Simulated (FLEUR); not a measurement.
**Energy of Sr3SnO along an even scaling of the cell**

System: Sr3SnO (Pm-3m, 5 atoms in the cell).
Method: Kohn-Sham DFT of a periodic cell, BH, all-electron, no spin polarisation (FLEUR MaX-R8.1 (later development tree)).

The 5 runs differ only in the geometry, by an even scaling of the cell at fixed fractional positions. The structure derives from an entry of the Crystallography Open Database.

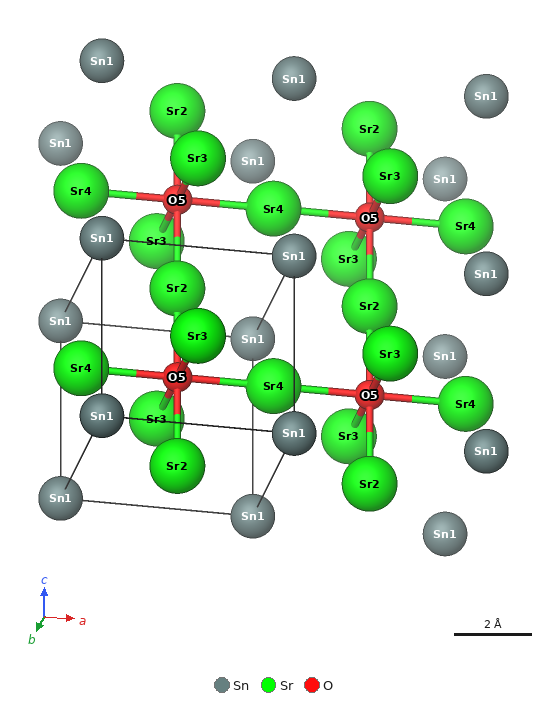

Figure 1. The structure of run 3 (ball-and-stick view of the cell of the calculation, repeated 2 × 1 × 2, seen at an oblique angle; atoms are numbered from 1 in the order of the input).

## Input of run 3
```
<?xml version="1.0" encoding="UTF-8" standalone="no"?>
<fleurInput fleurInputVersion="0.39">
   <comment>
      Sr3SnO                                                                                              
   </comment>
   <calculationSetup>
      <cutoffs Kmax="4.1" Gmax="12.7" GmaxXC="12.7" numbands="0"/>
      <scfLoop itmax="60" minDistance="0.00001" maxIterBroyd="15" imix="Anderson" alpha="0.05" precondParam="0.0" spinf="2.0" sdNocoIR="T"/>
      <coreElectrons ctail="T" frcor="F" kcrel="0" coretail_lmax="0"/>
      <xcFunctional name="bh" relativisticCorrections="F"/>
      <magnetism jspins="1"/>
      <soc l_soc="F" theta="0.0" phi="0.0" spav="F"/>
      <expertModes spex="0" secvar="F"/>
      <geometryOptimization l_f="F" forcealpha="1.0" forcemix="BFGS" epsdisp="0.00001" epsforce="0.00001"/>
      <ldaU l_linMix="F" mixParam="0.05" spinf="1.0"/>
   </calculationSetup>
   <cell>
      <bzIntegration valenceElectrons="58.0" mode="hist" fermiSmearingEnergy="0.00183747">
         <kPointListSelection listName="default-1"/>
         <!-- k-points included here -->
         <xi:include xmlns:xi="http://www.w3.org/2001/XInclude" href="kpts.xml"> </xi:include>
      </bzIntegration>
      <!-- symmetry operations included here -->
      <xi:include xmlns:xi="http://www.w3.org/2001/XInclude" href="sym.xml"> </xi:include>
      <bulkLattice scale="1.0000000000">
         <bravaisMatrix>
            <row-1>    9.6753977579520001     0.0000000000000000     0.0000000000000000</row-1>
            <row-2>    0.0000000000000000     9.6753977579520001     0.0000000000000000</row-2>
            <row-3>    0.0000000000000000     0.0000000000000000     9.6753977579520001</row-3>
         </bravaisMatrix>
      </bulkLattice>
   </cell>
   <atomSpecies>
      <species name="Tin (Sn)" element="Sn" atomicNumber="50">
         <mtSphere radius="2.66" gridPoints="879" logIncrement="0.015"/>
         <atomicCutoffs lmax="11" lnonsphr="8"/>
         <electronConfig flipSpins="F">
            <coreConfig>(1s1/2) (2s1/2) (2p1/2) (2p3/2) (3s1/2) (3p1/2) (3p3/2) (3d3/2) (3d5/2)</coreConfig>
            <valenceConfig>(4s1/2) (4p1/2) (4p3/2) (5s1/2) (4d3/2) (4d5/2) (5p1/2) (5p3/2)</valenceConfig>
            <stateOccupation state="(5p1/2)" spinUp="0.333333" spinDown="0.333333"/>
            <stateOccupation state="(5p3/2)" spinUp="0.666667" spinDown="0.666667"/>
         </electronConfig>
         <energyParameters s="5" p="5" d="4" f="4"/>
         <lo type="SCLO" l="0" n="4" eDeriv="0"/>
         <lo type="SCLO" l="1" n="4" eDeriv="0"/>
         <lo type="SCLO" l="1" n="4" eDeriv="1"/>
         <lo type="SCLO" l="2" n="4" eDeriv="2"/>
         <lo type="SCLO" l="3" n="4" eDeriv="2"/>
      </species>
      <species name="Strontium (Sr)" element="Sr" atomicNumber="38">
         <mtSphere radius="2.4" gridPoints="817" logIncrement="0.015"/>
         <atomicCutoffs lmax="10" lnonsphr="8"/>
         <electronConfig flipSpins="F">
            <coreConfig>(1s1/2) (2s1/2) (2p1/2) (2p3/2) (3s1/2) (3p1/2) (3p3/2) (3d3/2) (3d5/2)</coreConfig>
            <valenceConfig>(4s1/2) (4p1/2) (4p3/2) (5s1/2)</valenceConfig>
         </electronConfig>
         <energyParameters s="5" p="4" d="4" f="4"/>
         <lo type="SCLO" l="0" n="4" eDeriv="0"/>
         <lo type="HELO" l="1" n="5" eDeriv="0"/>
         <lo type="HELO" l="1" n="5" eDeriv="1"/>
         <lo type="SCLO" l="2" n="4" eDeriv="2"/>
         <lo type="SCLO" l="3" n="4" eDeriv="2"/>
      </species>
      <species name="Oxygen (O)" element="O" atomicNumber="8">
         <mtSphere radius="1.95" gridPoints="665" logIncrement="0.016"/>
         <atomicCutoffs lmax="8" lnonsphr="6"/>
         <electronConfig flipSpins="F">
            <coreConfig>(1s1/2)</coreConfig>
            <valenceConfig>(2s1/2) (2p1/2) (2p3/2)</valenceConfig>
            <stateOccupation state="(2p1/2)" spinUp="0.666667" spinDown="0.666667"/>
            <stateOccupation state="(2p3/2)" spinUp="1.333333" spinDown="1.333333"/>
         </electronConfig>
         <energyParameters s="2" p="2" d="3" f="4"/>
         <lo type="SCLO" l="0" n="2" eDeriv="2"/>
         <lo type="SCLO" l="1" n="2" eDeriv="2"/>
         <lo type="SCLO" l="2" n="3" eDeriv="2"/>
      </species>
   </atomSpecies>
   <atomGroups>
      <atomGroup species="Tin (Sn)">
         <relPos label="                   1">.0000000000 .0000000000 .0000000000</relPos>
         <force calculate="T" relaxXYZ="TTT"/>
      </atomGroup>
      <atomGroup species="Strontium (Sr)">
         <relPos label="                   2">1.000/2.000 1.000/2.000 .0000000000</relPos>
         <relPos label="                   3">1.000/2.000 .0000000000 1.000/2.000</relPos>
         <relPos label="                   4">.0000000000 1.000/2.000 1.000/2.000</relPos>
         <force calculate="T" relaxXYZ="TTT"/>
      </atomGroup>
      <atomGroup species="Oxygen (O)">
         <relPos label="                   5">1.000/2.000 1.000/2.000 1.000/2.000</relPos>
         <force calculate="T" relaxXYZ="TTT"/>
      </atomGroup>
   </atomGroups>
   <output dos="F" band="F" slice="F">
      <checks vchk="F" cdinf="F"/>
      <bandDOS minEnergy="-.5*Htr" maxEnergy="0.5*Htr" sigma="0.015" storeEVData="T"/>
      <vacuumDOS vacdos="F" integ="F" star="F" nstars="0" locx1="0.0" locy1="0.0" locx2="0.0" locy2="0.0" nstm="0" tworkf="0.0"/>
      <unfoldingBand unfoldBand="F" supercellX="1" supercellY="1" supercellZ="1"/>
      <plotting iplot="0" polar="F">
         <plot TwoD="T" vec1="  1.0  0.0  0.0" vec2="  0.0  1.0  0.0" vec3="  0.0  0.0  1.0" zero="  0.0  0.0  0.0" file="plot"/>
      </plotting>
      <chargeDensitySlicing numkpt="0" minEigenval="0.0" maxEigenval="0.0" nnne="0" pallst="F"/>
      <specialOutput eonly="F"/>
      <moessbauerParams electricFieldGradient="T" isomerShift="T" coreHyperfine="T" valenceHyperfine="T"/>
      <magneticCircularDichroism mcd="F" energyLo="-10.0" energyUp="0.0"/>
   </output>
  <!-- We include the file relax.xml here to enable relaxations (see documentation) -->
  <xi:include xmlns:xi="http://www.w3.org/2001/XInclude" href="relax.xml"> <xi:fallback/> </xi:include>
</fleurInput>
```

Command:
```bash
inpgen -f crystal.txt -profile fastHighL; fleur_MPI
```

Run 2 has the same physical settings and fractional positions; its lattice vectors (Å) are:
```
   5.050802    0.000000    0.000000
   0.000000    5.050802    0.000000
   0.000000    0.000000    5.050802
```

## Results, with one run withheld

```csv
run,volume per atom (Å³),"free energy per atom, from the lowest run given (meV)"
1,25.233,0.00
2,25.770,?
3,26.844,18.39
4,27.917,45.20
5,28.454,62.05
```

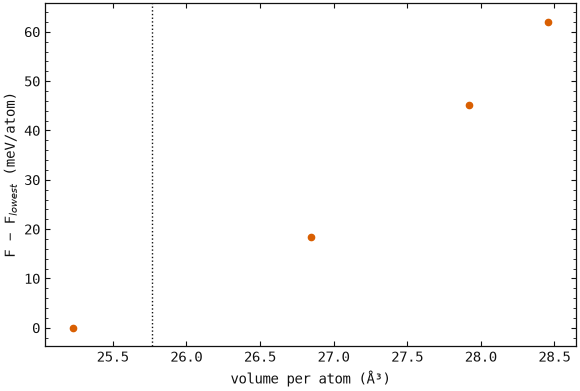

Figure 2. Free energy per atom of the runs given; the dotted line marks run 2.

Fit the runs given and predict run 2.

A quadratic polynomial in V^(−2/3) (the Birch–Murnaghan form), fitted to the 4 runs given, misses them by at most 0.03 meV per atom. With x = V^(−2/3) − 0.11093 Å⁻², it reads F = 23.108 − 8126.8 x + 7.1081e+05 x² (meV per atom). At run 2 it gives 2.80 meV per atom, and the run itself gives 2.77. The fit has no minimum inside this range.

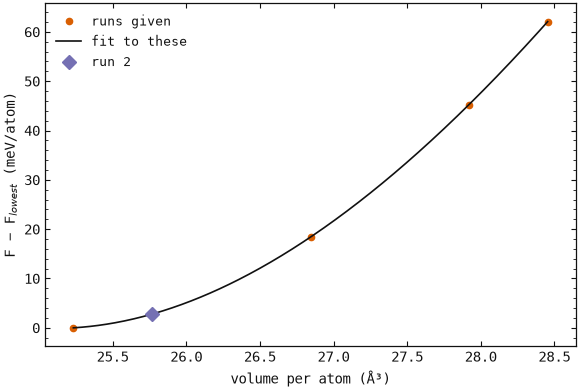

Figure 3. The fit and the withheld run.

## Output (run 2)
```
Welcome to FLEUR        (www.flapw.de)
      MaX-Release 8.1          (www.max-centre.eu)

 ========== k-point set info ==========
 Selected k-point list: default-1
 k-point list type: mesh
 5 x 5 x 5
 Number of k points: 10

 ------------Calculation Setup---------------------------
 Number of MPI-tasks      :            1
 Number of PE/node        :            1
 Number of OMP-threads    :            1
 Most efficient MPI parallelization for:
           1           2           5          10
 Additional eigenvalue parallelization possible
 Number of basis functions:         1196
 Approximate size of matrices (H+S) per k-point:         0.021 GB
 --------------------------------------------------------

 Iteration:     1   Distance:      11.57046068 me/bohr^3

 Iteration:     2   Distance:       9.62136462 me/bohr^3

 Iteration:     3   Distance:       3.68922393 me/bohr^3

 Iteration:     4   Distance:       5.47575508 me/bohr^3

 Iteration:     5   Distance:       0.65309783 me/bohr^3

 Iteration:     6   Distance:       0.50576523 me/bohr^3

 Iteration:     7   Distance:       0.51616316 me/bohr^3

 Iteration:     8   Distance:       0.17467018 me/bohr^3

 Iteration:     9   Distance:       0.14108332 me/bohr^3

 Iteration:    10   Distance:       0.01518427 me/bohr^3

 Iteration:    11   Distance:       0.02197390 me/bohr^3

 Iteration:    12   Distance:       0.00466866 me/bohr^3

 Iteration:    13   Distance:       0.00169862 me/bohr^3

 Iteration:    14   Distance:       0.00141607 me/bohr^3

 Iteration:    15   Distance:       0.00006986 me/bohr^3

 Iteration:    16   Distance:       0.00006216 me/bohr^3

 Iteration:    17   Distance:       0.00003423 me/bohr^3

 Iteration:    18   Distance:       0.00001016 me/bohr^3

 Iteration:    19   Distance:       0.00000556 me/bohr^3

 ********************************************************************
 Run finished successfully
 Stop message:
   all done
 ********************************************************************
```

Cost: 5 timed runs behind this (BH equation of state; inputs of 5 atoms) needed 2.4 to 3 min of wall time each (median 2.7 min), on one thread of Arm Neoverse V1. The hosts were shared with other jobs, which can slow a run.
